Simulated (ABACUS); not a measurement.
**Electronic-structure run, with input and output: Au (part 2 of 2)**

Au (Fm-3m, 1 atom in the cell); Kohn-Sham DFT of a periodic cell, PBEsol, PseudoDojo NC SR 0.4.1 PBE standard, no spin polarisation (ABACUS 3.10.1); cutoff 1034.03 eV, 9×9×9 k-mesh, fermi-dirac of 0.05 eV. The structure derives from an entry of the Crystallography Open Database.

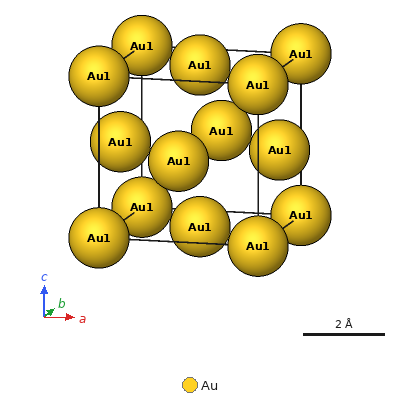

**Figure 1.** The structure (spheres-only view of the cell 4 times as large as that of the calculation, set on its symmetry axes, seen slightly off an axis; atoms are numbered from 1 in the order of the input).

## The program's output, continued
```
----------------------------------------------------------

 PW ALGORITHM --------------- ION=   1  ELEC=   4--------------------------------

 Density error is 3.02367346306e-06
                          Error Threshold = 7.38170837435e-07
----------------------------------------------------------
     Energy           Rydberg                 eV
----------------------------------------------------------
 E_KohnSham     -296.0309968734      -4027.7083420981
 E_Harris       -296.0407321069      -4027.8407967453
 E_Fermi        1.5266475559         20.7711055976
----------------------------------------------------------

 PW ALGORITHM --------------- ION=   1  ELEC=   5--------------------------------

 Density error is 4.87277651412e-06
                          Error Threshold = 1.59140708582e-08
----------------------------------------------------------
     Energy           Rydberg                 eV
----------------------------------------------------------
 E_KohnSham     -296.0309961711      -4027.7083325434
 E_Harris       -296.0143530449      -4027.4818911944
 E_Fermi        1.5265138394         20.7692862920
----------------------------------------------------------

 PW ALGORITHM --------------- ION=   1  ELEC=   6--------------------------------

 Density error is 2.49499267079e-09
                          Error Threshold = 1.59140708582e-08
----------------------------------------------------------
     Energy           Rydberg                 eV
----------------------------------------------------------
 E_KohnSham     -296.0309969893      -4027.7083436759
 E_KS(sigma->0) -296.0309781737      -4027.7080876763
 E_Harris       -296.0307236594      -4027.7046248309
 E_band         -14.9825837972       -203.8485104047
 E_one_elec     -80.5529018738       -1095.9784559186
 E_Hartree      51.4654001263        700.2226915676
 E_xc           -51.7444813332       -704.0197861867
 E_Ewald        -215.1989762774      -2927.9322811390
 E_entropy(-TS) -0.0000376312        -0.0005119992
 E_descf        0.0000000000         0.0000000000
 E_exx          0.0000000000         0.0000000000
 E_Fermi        1.5265676241         20.7700180704
----------------------------------------------------------

 charge density convergence is achieved
 final etot is -4027.7083437 eV
 EFERMI = 20.77001807 eV

 STATE ENERGY(eV) AND OCCUPATIONS    NSPIN == 1
 1/9 kpoint (Cartesian) = 0.0000 0.0000 0.0000 (1243 pws)
       1       -84.6923     0.00274348
       2       -35.9715     0.00274348
       3       -35.9715     0.00274348
       4       -35.9715     0.00274348
       5        10.7785     0.00274348
       6        16.0930     0.00274348
       7        16.0930     0.00274348
       8        16.0930     0.00274348
       9        17.6587     0.00274348
      10        17.6587     0.00274348
      11        35.2327        0.00000
      12        39.2890        0.00000
      13        39.2890        0.00000
      14        39.2890        0.00000
      15        44.2436        0.00000
      16        48.8255        0.00000
      17        48.8255        0.00000
      18        48.8255        0.00000
      19        50.6241        0.00000
      20        50.6241        0.00000

 2/9 kpoint (Cartesian) = 0.027300 0.027300 0.027300 (1279 pws)
       1       -84.6909      0.0219479
       2       -35.9987      0.0219479
       3       -35.9756      0.0219479
       4       -35.9756      0.0219479
       5        11.2073      0.0219479
       6        15.9613      0.0219479
       7        16.2317      0.0219479
       8        16.2317      0.0219479
       9        17.6040      0.0219479
      10        17.6040      0.0219479
      11        35.6764        0.00000
      12        37.1191        0.00000
      13        39.8003        0.00000
      14        39.8003        0.00000
      15        44.6626        0.00000
      16        46.8954        0.00000
      17        46.8954        0.00000
      18        47.4401        0.00000
      19        51.2399        0.00000
      20        51.2399        0.00000

 3/9 kpoint (Cartesian) = 0.054600 0.054600 0.054600 (1290 pws)
       1       -84.6871      0.0219479
       2       -36.0672      0.0219479
       3       -35.9860      0.0219479
       4       -35.9860      0.0219479
       5        12.3074      0.0219479
       6        15.8560      0.0219479
       7        16.3927      0.0219479
       8        16.3927      0.0219479
       9        17.7145      0.0219479
      10        17.7145      0.0219479
      11        33.0925        0.00000
      12        36.4383        0.00000
      13        40.8168        0.00000
      14        40.8168        0.00000
      15        42.4975        0.00000
      16        44.1108        0.00000
      17        44.1108        0.00000
      18        51.3936        0.00000
      19        51.7868        0.00000
      20        51.7868        0.00000

 4/9 kpoint (Cartesian) = 0.081900 0.081900 0.081900 (1272 pws)
       1       -84.6829      0.0219479
       2       -36.1444      0.0219479
       3       -35.9978      0.0219479
       4       -35.9978      0.0219479
       5        13.2204      0.0219479
       6        16.2494      0.0219479
       7        16.2494      0.0219479
       8        16.7852      0.0219479
       9        18.2829      0.0219479
      10        18.2829      0.0219479
      11        28.7418    1.25726e-71
      12        35.5913        0.00000
      13        39.7217        0.00000
      14        39.7217        0.00000
      15        43.9589        0.00000
      16        44.2400        0.00000
      17        44.2400        0.00000
      18        52.2583        0.00000
      19        52.2583        0.00000
      20        53.7727        0.00000

 5/9 kpoint (Cartesian) = 0.10920 0.10920 0.10920 (1266 pws)
       1       -84.6801      0.0219479
       2       -36.1944      0.0219479
       3       -36.0055      0.0219479
       4       -36.0055      0.0219479
       5        13.3844      0.0219479
       6        16.0801      0.0219479
       7        16.0801      0.0219479
       8        18.8116      0.0219479
       9        18.8116      0.0219479
      10        19.0738      0.0219479
      11        24.8175    1.53194e-37
      12        34.7952        0.00000
      13        38.1913        0.00000
      14        38.1913        0.00000
      15        45.5253        0.00000
      16        45.5253        0.00000
      17        46.5948        0.00000
      18        52.6542        0.00000
      19        52.6542        0.00000
      20        53.8109        0.00000

 6/9 kpoint (Cartesian) = 0.0000 0.0000 0.054600 (1287 pws)
       1       -84.6904      0.0164609
       2       -35.9979      0.0164609
       3       -35.9820      0.0164609
       4       -35.9820      0.0164609
       5        11.3527      0.0164609
       6        15.7989      0.0164609
       7        16.3560      0.0164609
       8        16.3560      0.0164609
       9        17.3470      0.0164609
      10        17.7872      0.0164609
      11        35.9310        0.00000
      12        37.9502        0.00000
      13        38.8579        0.00000
      14        38.8579        0.00000
      15        46.0301        0.00000
      16        46.0301        0.00000
      17        46.0577        0.00000
      18        47.5897        0.00000
      19        49.2381        0.00000
      20        54.2200        0.00000

[... levels at 3 further k points ...]

------------------------------------------------------------------------------------------
 TOTAL-FORCE (eV/Angstrom)
------------------------------------------------------------------------------------------
                       Au1         0.0000000000         0.0000000000         0.0000000000
------------------------------------------------------------------------------------------

----------------------------------------------------------------
 TOTAL-STRESS (KBAR)
----------------------------------------------------------------
        15.2729659910         0.0000000000        -0.0000000000
         0.0000000000        15.2729659910        -0.0000000000
         0.0000000000        -0.0000000000        15.2729659910
----------------------------------------------------------------
 TOTAL-PRESSURE: 15.272966 KBAR

 --------------------------------------------
 !FINAL_ETOT_IS -4027.7083436759080541 eV
 --------------------------------------------
```

## Standard output
```
ABACUS v3.10.1

               Atomic-orbital Based Ab-initio Computation at UStc

 dft_functional readin is: pbesol
 dft_functional in pseudopot file is: PBE
 Please make sure this is what you need

%%%%%%%%%%%%%%%%%%%%%%%%%%%%%%%%%%%%%%%%%%%%%%%%%%%%%%%%%%%%%%%%%%%%%%%%%%%%%%%%%%%%%%%%%%%%%%%%%%%%%%%%%
 Warning: the number of valence electrons in pseudopotential > 11 for Au: [Xe] 4f14 5d10 6s1
 Pseudopotentials with additional electrons can yield (more) accurate outcomes, but may be less efficient.
 If you're confident that your chosen pseudopotential is appropriate, you can safely ignore this warning.
%%%%%%%%%%%%%%%%%%%%%%%%%%%%%%%%%%%%%%%%%%%%%%%%%%%%%%%%%%%%%%%%%%%%%%%%%%%%%%%%%%%%%%%%%%%%%%%%%%%%%%%%%

 UNIFORM GRID DIM        : 32 * 32 * 32
 UNIFORM GRID DIM(BIG)   : 32 * 32 * 32
 ---------------------------------------------------------
 Self-consistent calculations for electrons
 ---------------------------------------------------------
 SPIN    KPOINTS         PROCESSORS  THREADS
 1       35              4           4
 ---------------------------------------------------------
 Use plane wave basis
 ---------------------------------------------------------
 ELEMENT NATOM       XC
 Au      1
 ---------------------------------------------------------
 Initial plane wave basis and FFT box
 ---------------------------------------------------------
 -------------------------------------------
 SELF-CONSISTENT :
 -------------------------------------------
 START CHARGE      : atomic
 ITER       ETOT/eV          EDIFF/eV         DRHO
 DA1     -4.02731905e+03   0.00000000e+00   8.3055e-02
 DA2     -4.02764296e+03  -3.23913511e-01   2.1060e-02
 DA3     -4.02770785e+03  -6.48870855e-02   1.4025e-04
 DA4     -4.02770834e+03  -4.90743895e-04   3.0237e-06
 DA5     -4.02770833e+03   9.55472621e-06   4.8728e-06
 DA6     -4.02770834e+03  -1.11325413e-05   2.4950e-09
----------------------------------------------------------------
 TOTAL-STRESS (KBAR)
----------------------------------------------------------------
        15.2729659910         0.0000000000        -0.0000000000
         0.0000000000        15.2729659910        -0.0000000000
         0.0000000000        -0.0000000000        15.2729659910
----------------------------------------------------------------
 TOTAL-PRESSURE: 15.272966 KBAR
```

The run was set up as follows.

## The input
```
INPUT_PARAMETERS
suffix              Au
calculation         scf
basis_type          pw
pseudo_dir          ./
symmetry            1
dft_functional      pbesol
ecutwfc             76
pseudo_rcut         10
nspin               1
nbands              20
ks_solver           dav
smearing_method     fd
smearing_sigma      0.00367493
scf_thr             1e-08
scf_nmax            100
mixing_type         broyden
mixing_beta         0.7
cal_force           1
cal_stress          1
out_chg             1
kpar                4
```

## File STRU
```
ATOMIC_SPECIES
Au 196.9666 Au.upf

LATTICE_CONSTANT
1.8897261246

LATTICE_VECTORS
0.0000000000 2.0350000000 2.0350000000
2.0350000000 0.0000000000 2.0350000000
2.0350000000 2.0350000000 0.0000000000

ATOMIC_POSITIONS
Direct

Au
0.0
1
0.0000000000 0.0000000000 0.0000000000 1 1 1
```

## File KPT
```
K_POINTS
0
Gamma
9 9 9 0 0 0
```

Launched with:
```bash
OMP_NUM_THREADS=1 mpirun -np 4 abacus > log
```

## Summary

```csv
quantity,value
outcome,converged
space group (tolerance 0.01 Å),Fm-3m (225)
electrons treated,19
free energy,−4027.7083 eV
Fermi energy of the self-consistent step,20.770 eV
gap on the k-point mesh,none (metallic)
pressure,1.53 GPa
largest force (length of the vector),under 0.001 eV/Å
hardware,"4 threads of Intel Xeon (Granite Rapids), 16 GiB of memory available, shared host"
```

## Remarks

Spin–orbit coupling is left out, which matters for Au.
